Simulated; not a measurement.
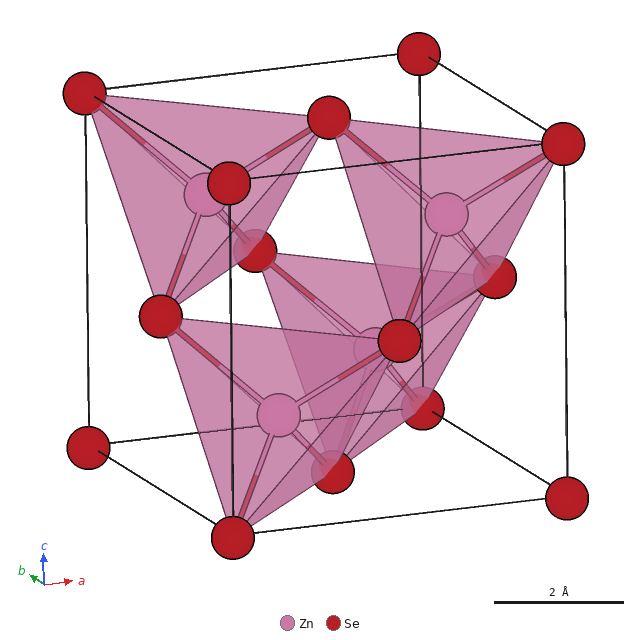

Polyhedral representation of a periodic structure, projected slightly off an axis. Lines trace the edges of the unit cell. Cell: a = 5.688 Å, b = 5.573 Å, c = 5.695 Å, α = 88.52°, β = 90.21°, γ = 89.80°.

Composition: ZnSe. Apart from translations it has no symmetry (space group P1). It is a distorted form of a face-centred cubic structure, space group F-43m (No. 216) within 0.25 Å: zinc blende (sphalerite type). With Z = 4, the cell contains 4 Zn, 4 Se. The polyhedra are ZnSe4 tetrahedra; they share corners. About every Zn there are four Se in a distorted tetrahedral arrangement at about 2.4 to 2.6 Å. About every Se there are four Zn in a distorted tetrahedral arrangement at about 2.4 to 2.6 Å. The bonds build a three-dimensional framework.

Starting structure: a structure as deposited in the Crystallography Open Database. The cell was then strained or its atoms displaced on purpose. An electronic-structure calculation with the program was run on it.

At this level of theory the run's own cell isn't at rest (force components up to 0.6 eV/Å), so its distances can differ from those at equilibrium, the more so the softer the solid.

The PBE single point behind this (8 atoms in its input) took 64 s (wall time) on 2 threads of Intel Xeon Platinum 8375C (Ice Lake), with a peak memory of 1.1 GiB. Launch command: `dft run input.yaml --threads 2 --pin off --max-ram 5120MiB --backend cpu --events-out ev --progress --plain --runs-dir out`. The host was shared, so the time is rough. The program was a development build.
